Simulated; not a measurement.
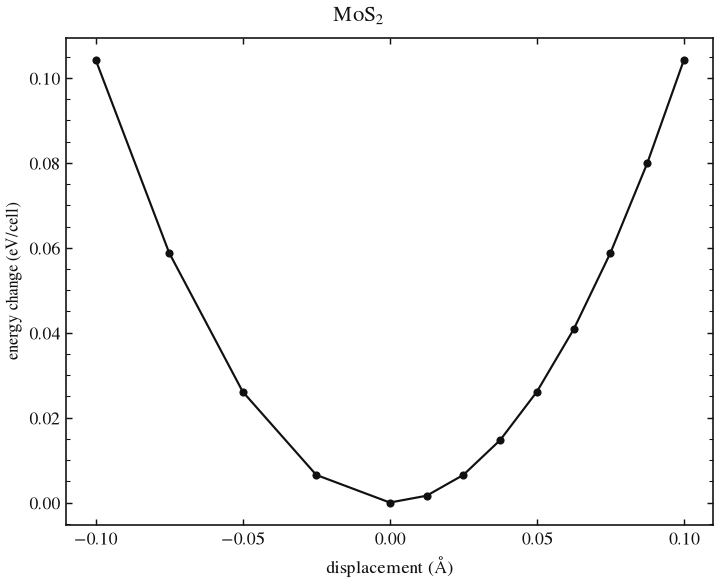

Plotted: energy change against displacement for MoS₂, space group P6_3/mmc (No. 194).

Cell as given: a = 3.141 Å, b = 3.141 Å, c = 12.579 Å, α = 90.00°, β = 90.00°, γ = 120.00°; 6 atoms.

Calculation: one atom of a crystal moved along a line, all else fixed, by plane-wave density functional theory with PAW datasets, free energies less that of the undisturbed cell; scalar-relativistic. Level: PBEsol, no spin polarisation.

```
       setting                                      value
   wave cutoff                                     420 eV
        k mesh                                    12×12×2
   occupations                                   Gaussian
smearing width                                    0.05 eV
       k shift                     (0, 0, 0) (mesh steps)
         start                                    relaxed
    moved atom                                          1
     direction  (-0.5, -0.866, 0) (Cartesian unit vector)
```

The points at displacement −0.075, −0.025, 0.05 and 0.1 follow from computed ones by symmetry.

Give the values behind the plot as a table.

```
displacement (Å)  energy change (eV/cell)
         -0.1000                   0.1043
         -0.0750                   0.0588
         -0.0500                   0.0261
         -0.0250                   0.0065
          0.0000                   0.0000
          0.0125                   0.0016
          0.0250                   0.0065
          0.0375                   0.0147
          0.0500                   0.0261
          0.0625                   0.0408
          0.0750                   0.0588
          0.0875                   0.0799
          0.1000                   0.1043
```

Timing: 9 of the runs behind this (PBEsol single point; inputs of 6 atoms) took 4.8 to 32 s of wall time each (median 28 s), on one thread of Intel Xeon Platinum 8488C (Sapphire Rapids). Launch command: `dft run input.yaml --threads 1 --pin off --max-ram 2560MiB --backend cpu --events-out ev --progress --plain --runs-dir out`. The hosts were shared, and the program was a development build.
